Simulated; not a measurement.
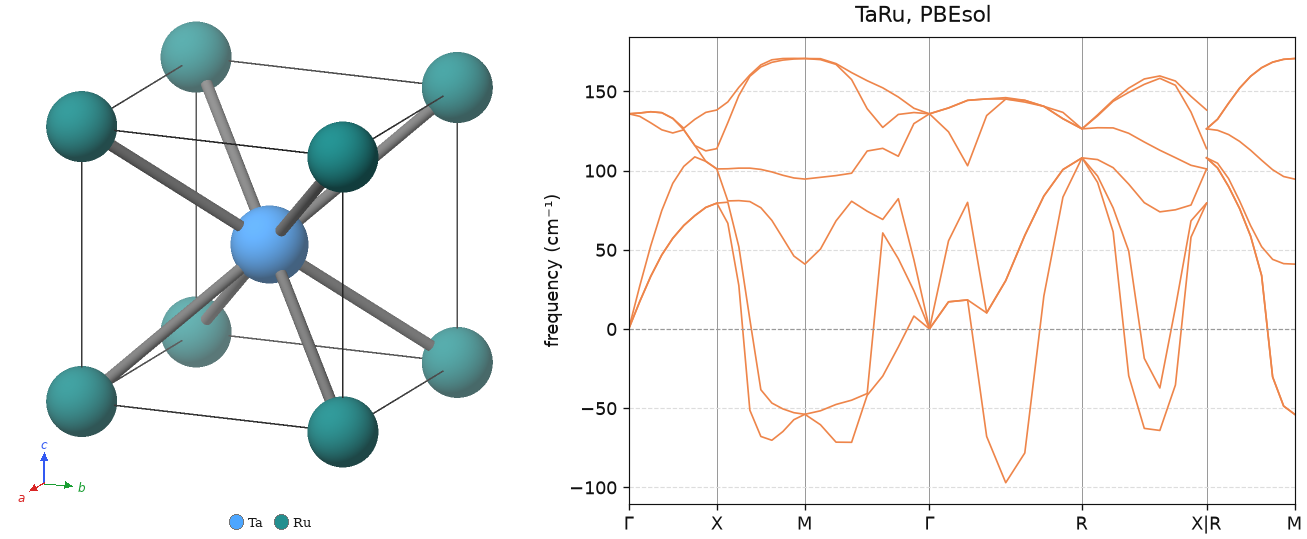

The figure shows the phonon dispersion along Γ–X–M–Γ–R–X|R–M for TaRu, space group Pm-3m (No. 221). Imaginary frequencies are drawn as negative. The conventional cell is drawn beside the plot.

Starting cell:
```xyz
2
Lattice="3.1629 0.0000 0.0000 0.0000 3.1629 0.0000 0.0000 0.0000 3.1629" Properties=species:S:1:pos:R:3 pbc="T T T"
Ta    1.5814    1.5814    1.5814
Ru    0.0000    0.0000    0.0000
```

Computed with an electronic-structure code: harmonic phonon frequencies at points of high symmetry, interpolated from the force constants of a q mesh with the long-range term in polar insulators, imaginary frequencies are negative; plane waves with PAW datasets, Γ-centred k mesh. Level: PBEsol, no spin polarisation.

- wave cutoff: 420 eV
- k mesh: 16×16×16
- occupations: Fermi–Dirac
- smearing width: 0.15 eV
- volume relative to the relaxed cell: 1.02
- phonon method: linear response
- q mesh: 4×4×4

This calculation gives: highest frequency on the path 170.8 cm⁻¹, lowest frequency at R 108.0 cm⁻¹ and lowest frequency on the path 97.1i cm⁻¹.

Now the cell is compressed by 2.0 % in volume, to 15.51 Å³/atom. Predict the effect.

The highest frequency on the path rises from 170.8 to 181.9 cm⁻¹ (+6.5 %), the lowest frequency at R rises from 108.0 to 118.3 cm⁻¹ (+10 %) and the lowest frequency on the path hardly changes (97.1i and 96.8i cm⁻¹). The shift of the highest frequency on the path amounts to a Grüneisen parameter of 3.18. Both cells are dynamically unstable.

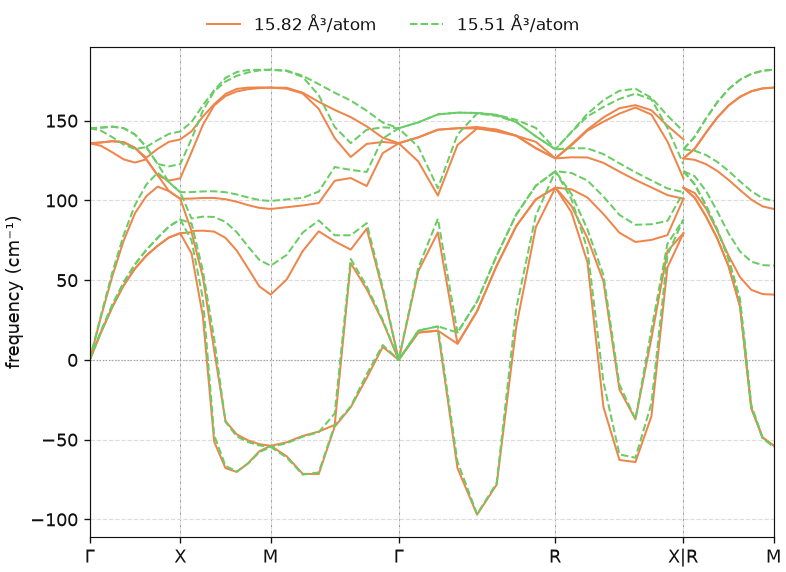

The two results together.

For both, limits of the calculation: metal sensitive to the k mesh; vibrations at or below zero.

Of two timed runs behind this (PBEsol phonon), the shorter needed 17 min of wall time and the longer 18 min, on 2 threads of Intel Xeon Platinum 8375C (Ice Lake) or virtual AMD Turin (Zen 5). Launch command: `dft run input.yaml --threads 2 --pin off --max-ram 6144MiB --backend cpu --events-out ev --progress --plain --runs-dir out`. The hosts were shared, so the times are rough. The program was a development build.
